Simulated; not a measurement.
## Run report: Si16N, geometry relaxation (part 5 of 5)

Continued. System: Si16N (slab, 17 atoms in the cell). Method: DFT PBE, scalar-relativistic, plane waves, PAW, PAW set soft_1, spin-polarised; cutoff 420 eV, 4×4×1 k-mesh, Gaussian smearing of 0.05 eV, collinear spins. The structure derives from a Materials Project entry. The input holds or restrains some coordinates.

Geometry of the input (Å; fractional positions):
```
7.7022  0.0000  0.0000
0.0000  6.3647  0.0000
0.0000  0.0000  19.7525
Si 0.0000  0.9371  0.2025
Si 0.5000  0.9371  0.2025
Si 0.0000  0.5629  0.2025
Si 0.5000  0.5629  0.2025
Si 0.2500  0.4371  0.2588
Si 0.7500  0.4371  0.2588
Si 0.2500  0.0629  0.2588
Si 0.7500  0.0629  0.2588
Si 0.2500  0.9333  0.3721
Si 0.7500  0.9333  0.3721
Si 0.2500  0.5667  0.3721
Si 0.7500  0.5667  0.3721
Si 0.0000  0.4260  0.4178
Si 0.5000  0.4260  0.4178
Si 0.0000  0.0740  0.4178
Si 0.5000  0.0740  0.4178
N  0.0000  0.7593  0.3649
```

## Trajectory as extended XYZ, continued
```
17
Lattice="7.7022 0.0000 0.0000 0.0000 6.3647 0.0000 0.0000 0.0000 19.7525" Properties=species:S:1:pos:R:3:forces:R:3 step=6 energy=-10546.12205
Si    0.0000    5.9641    4.0000    0.0000  -0.7841   0.5843
Si    3.8511    5.9641    4.0000    0.0000  -0.6633   0.6811
Si    0.0000    3.5829    4.0000    0.0000   0.7866   0.5961
Si    3.8511    3.5829    4.0000    0.0000   0.6536   0.6740
Si    1.9255    2.7818    5.1117    0.0315   0.0909  -0.7251
Si    5.7766    2.7818    5.1117   -0.0315   0.0909  -0.7251
Si    1.9255    0.4005    5.1117    0.0231  -0.0832  -0.6942
Si    5.7766    0.4005    5.1117   -0.0231  -0.0832  -0.6942
Si    1.9255    5.9402    7.3491    0.0370  -0.0296  -0.3396
Si    5.7766    5.9402    7.3491   -0.0370  -0.0296  -0.3396
Si    1.9255    3.6068    7.3491    0.0671  -0.1089  -0.2506
Si    5.7766    3.6068    7.3491   -0.0671  -0.1089  -0.2506
Si    0.0000    2.7113    8.2525    0.0000   1.9659   0.4856
Si    3.8511    2.7113    8.2525    0.0000  -0.1947   0.2044
Si    0.0000    0.4710    8.2525    0.0000  -2.1534   0.2859
Si    3.8511    0.4710    8.2525    0.0000   0.2198   0.2619
N     0.0000    4.8329    8.1722    0.0000   0.4312   0.2454
17
Lattice="7.7022 0.0000 0.0000 0.0000 6.3647 0.0000 0.0000 0.0000 19.7525" Properties=species:S:1:pos:R:3:forces:R:3 step=7 energy=-10546.14838
Si    0.0000    5.9641    4.0000    0.0000  -0.7647   0.5724
Si    3.8511    5.9641    4.0000    0.0000  -0.6089   0.7359
Si    0.0000    3.5829    4.0000    0.0000   0.7623   0.5787
Si    3.8511    3.5829    4.0000    0.0000   0.6011   0.7215
Si    1.9255    2.7818    5.1117    0.0235   0.0477  -0.7666
Si    5.7766    2.7818    5.1117   -0.0235   0.0477  -0.7666
Si    1.9255    0.4005    5.1117    0.0174  -0.0461  -0.7477
Si    5.7766    0.4005    5.1117   -0.0174  -0.0461  -0.7477
Si    1.9255    5.9402    7.3491    0.0815  -0.0445  -0.2509
Si    5.7766    5.9402    7.3491   -0.0815  -0.0445  -0.2509
Si    1.9255    3.6068    7.3491    0.1045  -0.0697  -0.1945
Si    5.7766    3.6068    7.3491   -0.1045  -0.0697  -0.1945
Si    0.0000    2.7113    8.2525    0.0000   2.1596   0.5630
Si    3.8511    2.7113    8.2525    0.0000  -0.2276   0.1473
Si    0.0000    0.4710    8.2525    0.0000  -2.3567   0.4207
Si    3.8511    0.4710    8.2525    0.0000   0.2486   0.1901
N     0.0000    4.8329    8.3457    0.0000   0.4116  -0.0102
17
Lattice="7.7022 0.0000 0.0000 0.0000 6.3647 0.0000 0.0000 0.0000 19.7525" Properties=species:S:1:pos:R:3:forces:R:3 step=8 energy=-10546.14838
Si    0.0000    5.9641    4.0000    0.0000  -0.7647   0.5724
Si    3.8511    5.9641    4.0000    0.0000  -0.6089   0.7359
Si    0.0000    3.5829    4.0000    0.0000   0.7623   0.5787
Si    3.8511    3.5829    4.0000    0.0000   0.6011   0.7215
Si    1.9255    2.7818    5.1117    0.0235   0.0477  -0.7666
Si    5.7766    2.7818    5.1117   -0.0235   0.0477  -0.7666
Si    1.9255    0.4005    5.1117    0.0174  -0.0461  -0.7476
Si    5.7766    0.4005    5.1117   -0.0174  -0.0461  -0.7476
Si    1.9255    5.9402    7.3491    0.0815  -0.0445  -0.2509
Si    5.7766    5.9402    7.3491   -0.0815  -0.0445  -0.2509
Si    1.9255    3.6068    7.3491    0.1045  -0.0697  -0.1945
Si    5.7766    3.6068    7.3491   -0.1045  -0.0697  -0.1945
Si    0.0000    2.7113    8.2525    0.0000   2.1596   0.5629
Si    3.8511    2.7113    8.2525    0.0000  -0.2276   0.1473
Si    0.0000    0.4710    8.2525    0.0000  -2.3567   0.4207
Si    3.8511    0.4710    8.2525    0.0000   0.2486   0.1901
N     0.0000    4.8329    8.3457    0.0000   0.4116  -0.0102
```

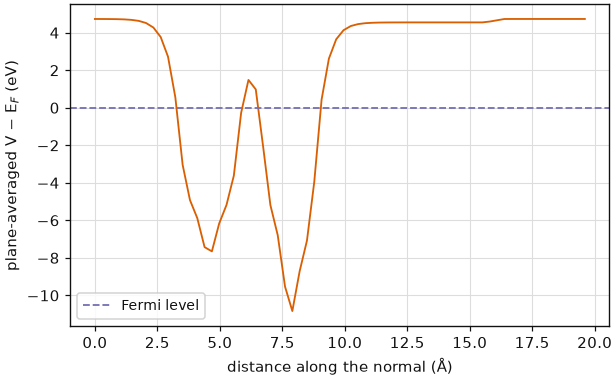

Plane average of the electrostatic potential energy of an electron across the cell, from the Fermi level. The vacuum level lies 4.55 eV above the Fermi level on the upper side and 4.73 eV on the lower.

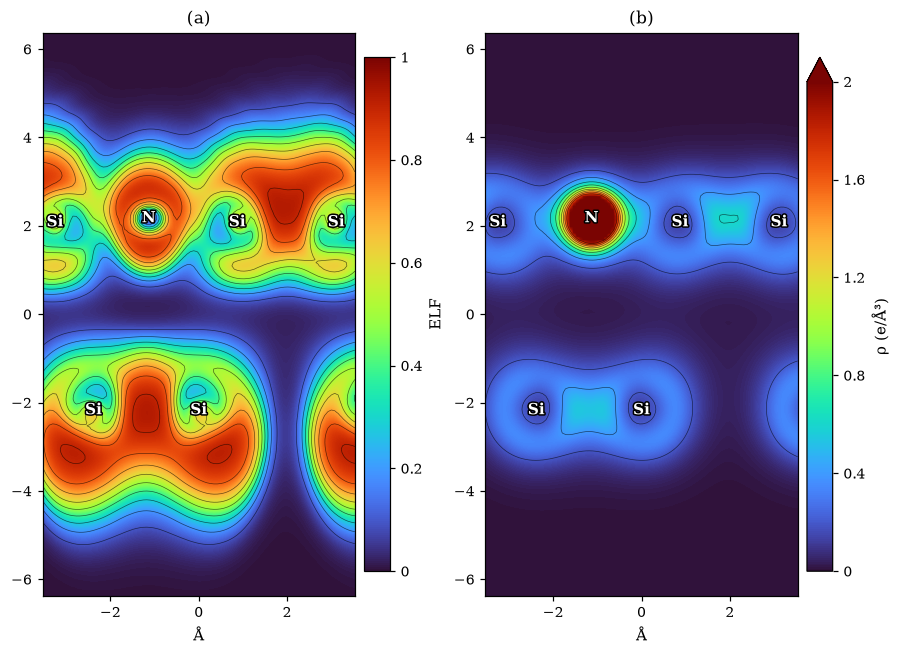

(a) electron localisation function; (b) valence pseudo-density on the (100) plane of the calculation cell, a cut from vacuum to vacuum. Si–Si (2.38 Å): ρ is about 0.53 e/Å³ halfway, a local maximum along the line; the ELF peaks at about 0.95 between the atoms, which marks a covalent bond. The density dies away to nearly zero in the vacuum. The plotted fields are those of the smooth pseudo-waves, so they aren't physical inside the PAW spheres.

## Summary

| quantity | value |
| --- | --- |
| outcome | converged under the restraints of the input |
| electrons treated | 69 |
| free energy | −10546.1484 eV |
| work function, top face | 4.55 eV |
| work function, bottom face | 4.73 eV |
| Fermi energy | −0.928 eV |
| gap on the k-point mesh | none (metallic) |
| net moment of the cell | 0.00 μB |
| integrated absolute moment | 0.00 μB |
| final volume | 968.31 Å³ |
| work function (upper face) | 4.55 eV |
| largest force (length of the vector) at the end, held atoms and coordinates included | 2.394 eV/Å |
| wall time | 8.9 min (CPU time 34 min) |
| peak memory | 2 GiB |

## Remarks

Warnings of the run: starting moments were lost or changed; the exchange-correlation potential is rough where the density is thin.

Hardware: 4 threads of Intel Xeon Platinum 8488C (Sapphire Rapids). The host was shared, and the program was a development build.
